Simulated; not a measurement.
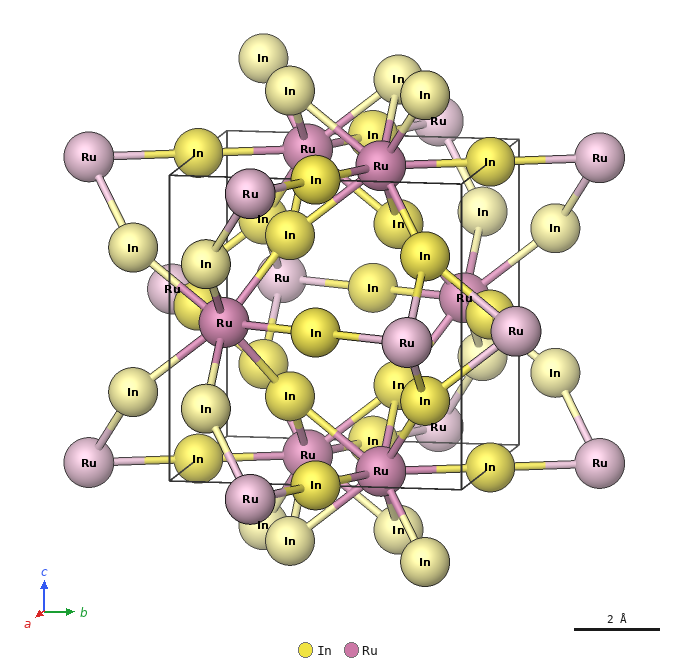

The image is a ball-and-stick drawing of a crystal, viewed slightly off an axis. One conventional unit cell is framed, with atoms on its boundary repeated. The first bonded neighbours in the surrounding cells are also shown, in fainter colours.

In₃Ru, space group P4_2/mnm (No. 136), a = 7.022 Å, b = 7.022 Å, c = 7.299 Å, α = 90.00°, β = 90.00°, γ = 90.00°. The initial geometry was a structure listed in the Materials Project. Earlier steps of the study may have refined or changed the cell and positions. It was run through an electronic-structure code as a DFT input.

This one geometry was computed with an electronic-structure code (DFT, plane waves, PAW) at five levels of theory: PBE with spin-orbit coupling, HSE06, PBE0, r2SCAN and PBE. It was relaxed beforehand with r2SCAN.

**Which level gives the highest pressure at this volume, and what does that say about its equilibrium volume?**

Highest: PBE with spin-orbit coupling (2.5 GPa) and PBE (2.6 GPa), which points to the largest equilibrium volume. Lowest, with the smallest volume: HSE06 (-0.6 GPa) and PBE0 (-0.7 GPa). Levels within 0.5 GPa of each other can't be told apart.

**How does the band gap change with the level of theory?**

PBE with spin-orbit coupling: a gap of 0.24 eV, indirect; PBE: a gap of 0.24 eV, indirect; r2SCAN: a gap of 0.38 eV, indirect; HSE06: a gap of 0.57 eV, indirect; PBE0: a gap of 1.18 eV, indirect.

**Collect the results in a table.**

| level | cutoff (eV) | k-mesh of the run's cell | gap (eV) | pressure (GPa) |
| --- | --- | --- | --- | --- |
| PBE with spin-orbit coupling | 420 | 4×4×4 | 0.24 | 2.5 |
| HSE06 | 420 | 2×2×2 | 0.57 | -0.6 |
| PBE0 | 420 | 2×2×2 | 1.18 | -0.7 |
| r2SCAN | 500 | 4×4×4 | 0.38 | 0.0 |
| PBE | 420 | 4×4×4 | 0.24 | 2.6 |

Gaps are taken on the k-mesh or band path of each run.

Cost: 5 timed runs behind this (inputs of 16 atoms) took 12 s to 2.1 min of wall time each (median 25 s), on one NVIDIA H100 GPU, with 2 threads of AMD EPYC 7R13 (Zen 3). Of these: PBE band structure, 12 s; r2SCAN single point, 25 s; PBE0 single point, 1.8 min; HSE06 single point, 2.1 min. The times give a sense of scale, and aren't a controlled comparison. The hosts were shared with other jobs. The program was a development build.
